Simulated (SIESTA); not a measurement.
## A series of single points on HfO₂

System: HfO₂ (Pnma, 12 atoms in the cell).
Method: Kohn-Sham DFT of a periodic cell, LDA, PseudoDojo 0.4 standard, converted to PSML, no spin polarisation (SIESTA 5.4.2).

The 7 runs differ only in the geometry, by an even scaling of the cell at fixed fractional positions. The structure derives from a Materials Project entry.

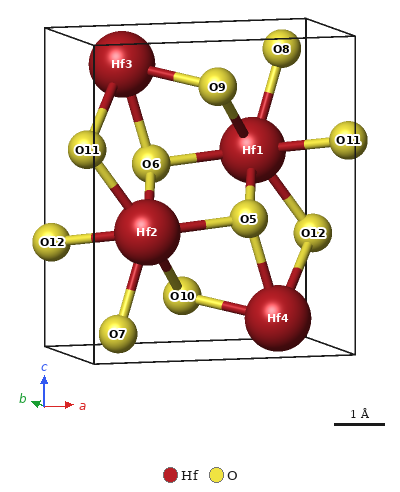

Figure 1. The structure of run 4 (ball-and-stick view of the cell of the calculation, seen slightly off an axis; atoms are numbered from 1 in the order of the input). An atom can appear more than once, as a periodic image.

**Input of run 4**
```
SystemName                      HfO2
SystemLabel                     HfO2
NumberOfSpecies                 2
NumberOfAtoms                   12
%block ChemicalSpeciesLabel
  1  72 Hf
  2   8 O
%endblock ChemicalSpeciesLabel

LatticeConstant                 1.0 Ang
%block LatticeVectors
     5.5563950000     0.0000000000     0.0000000000
     0.0000000000     3.3335970000     0.0000000000
     0.0000000000     0.0000000000     6.5049950000
%endblock LatticeVectors
AtomicCoordinatesFormat         Fractional
%block AtomicCoordinatesAndAtomicSpecies
     0.7486820000     0.7500000000     0.6078710000  1  Hf
     0.2513180000     0.2500000000     0.3921290000  1  Hf
     0.2486820000     0.7500000000     0.8921290000  1  Hf
     0.7513180000     0.2500000000     0.1078710000  1  Hf
     0.6394990000     0.2500000000     0.4234000000  2  O
     0.3605010000     0.7500000000     0.5766000000  2  O
     0.1394990000     0.2500000000     0.0766000000  2  O
     0.8605010000     0.7500000000     0.9234000000  2  O
     0.5207940000     0.2500000000     0.8414530000  2  O
     0.4792060000     0.7500000000     0.1585470000  2  O
     0.0207940000     0.2500000000     0.6585470000  2  O
     0.9792060000     0.7500000000     0.3414530000  2  O
%endblock AtomicCoordinatesAndAtomicSpecies

%block kgrid.MonkhorstPack
    4   0   0  0.0
    0   6   0  0.0
    0   0   3  0.0
%endblock kgrid.MonkhorstPack
XC.Functional                   LDA
XC.Authors                      PW92
PAO.BasisSize                   DZP
PAO.EnergyShift                 0.003 Ry
Mesh.Cutoff                     800 Ry
OccupationFunction              FD
ElectronicTemperature           0.05 eV
MaxSCFIterations                120
SCF.MustConverge                false
SCF.Mixer.Method                Pulay
SCF.Mixer.Weight                0.25
SCF.Mixer.History               8
SCF.DM.Tolerance                5.0e-05
SCF.H.Tolerance                 1.0e-03 eV
WriteForces                     true
Charge.Mulliken                 end
%block PAO.Basis
  Hf 5
  n=5 0 2
    3.241 0.000
  n=6 0 2
    8.098 0.000
  n=5 1 2
    3.929 0.000
  n=6 1 1
    8.098
  n=5 2 2
    7.811 0.000
%endblock PAO.Basis
```

Command:
```bash
siesta < HfO2.fdf > HfO2.out 2>&1
```

Lattice vectors (Å) and fractional positions of run 4:
```
   5.556395    0.000000    0.000000
   0.000000    3.333597    0.000000
   0.000000    0.000000    6.504995
Hf  0.748682  0.750000  0.607871
Hf  0.251318  0.250000  0.392129
Hf  0.248682  0.750000  0.892129
Hf  0.751318  0.250000  0.107871
O   0.639499  0.250000  0.423400
O   0.360501  0.750000  0.576600
O   0.139499  0.250000  0.076600
O   0.860501  0.750000  0.923400
O   0.520794  0.250000  0.841453
O   0.479206  0.750000  0.158547
O   0.020794  0.250000  0.658547
O   0.979206  0.750000  0.341453
```

Run 2 differs from it as follows:
```diff
-     5.5563950000     0.0000000000     0.0000000000
-     0.0000000000     3.3335970000     0.0000000000
-     0.0000000000     0.0000000000     6.5049950000
+     5.4812993755     0.0000000000     0.0000000000
+     0.0000000000     3.2885428689     0.0000000000
+     0.0000000000     0.0000000000     6.4170788850
```

**Results, with one run withheld**

```tsv
run	volume per atom (Å³)	free energy per atom, from the lowest run given (meV)	pressure (GPa)	gap on the mesh (eV)
1	9.438	0.00	5.69	3.39
2	9.639	?	?	?
3	9.840	2.41	−7.16	3.30
4	10.041	14.85	−12.58	3.26
5	10.242	33.73	−17.44	3.22
6	10.443	58.35	−21.77	3.18
7	10.643	88.15	−25.66	3.13
```

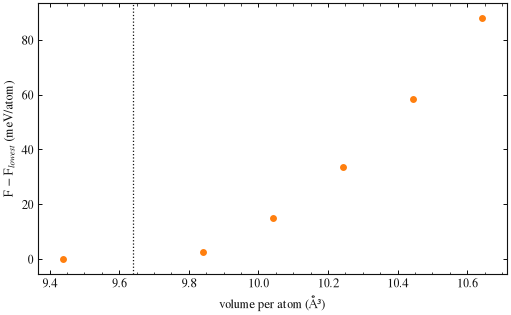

Figure 2. Free energy per atom of the runs given; the dotted line marks run 2.

Fit the runs given and predict run 2.

A cubic polynomial in V^(−2/3) (the Birch–Murnaghan form), fitted to the 6 runs given, misses them by at most 0.04 meV per atom. With x = V^(−2/3) − 0.21409 Å⁻², it reads F = 19.296 − 6144.9 x + 4.2445e+05 x² + 1.1198e+05 x³ (meV per atom). At run 2 it gives −2.79 meV per atom, and the run itself gives −2.81. The slope of the fit gives a pressure −dF/dV of −1.08 GPa there, and the run prints −1.05 GPa. The fit has its minimum at 9.605 Å³ per atom, where V d²F/dV² gives 310 GPa. Cell shape and fractional positions are held, so this is the stiffness under even scaling; the relaxed bulk modulus wasn't computed. The gap on the mesh goes, without turning, from 3.39 eV in run 1 to 3.13 eV in run 7; run 2 has 3.35 eV. These are gaps of this functional on this mesh, which can miss the band edges; they aren't the measured gap.

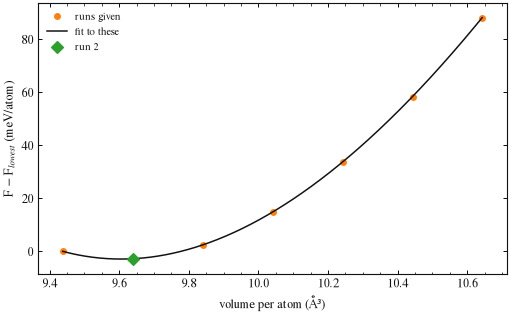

Figure 3. The fit and the withheld run.

**Some lines of the output (run 2)**
```
[...]
outcell: Cell volume (Ang**3)        :    115.6710
stepf: Fermi-Dirac step function
siesta: Etot    =     -9731.847216
siesta: FreeEng =     -9731.847216
        iscf     Eharris(eV)        E_KS(eV)     FreeEng(eV)     dDmax    Ef(eV) dHmax(eV)
siesta: E_KS(eV) =            -9760.0961
siesta: E_KS - E_eggbox =     -9760.0961
siesta: Etot    =     -9760.096071
siesta: FreeEng =     -9760.096071
siesta:         Fermi =      -6.219997
siesta: Cell volume =        115.670978 Ang**3
    Orbital volume contribution        =           8.336090 eV
```

Notes: Points of doubt noted for this run: mulliken charges of long orbitals. Spin–orbit coupling is left out, which matters for Hf. With a small basis of atomic orbitals these values can differ much from converged plane-wave results.

Timing: 6 of the runs behind this (LDA single point; inputs of 12 atoms) took 4 to 4.6 min of wall time each (median 4.4 min), on one thread of Arm Neoverse V2. Launch command of the longest: `siesta HfO2.fdf > HfO2.out 2>&1`. The hosts were shared, so the times are rough.
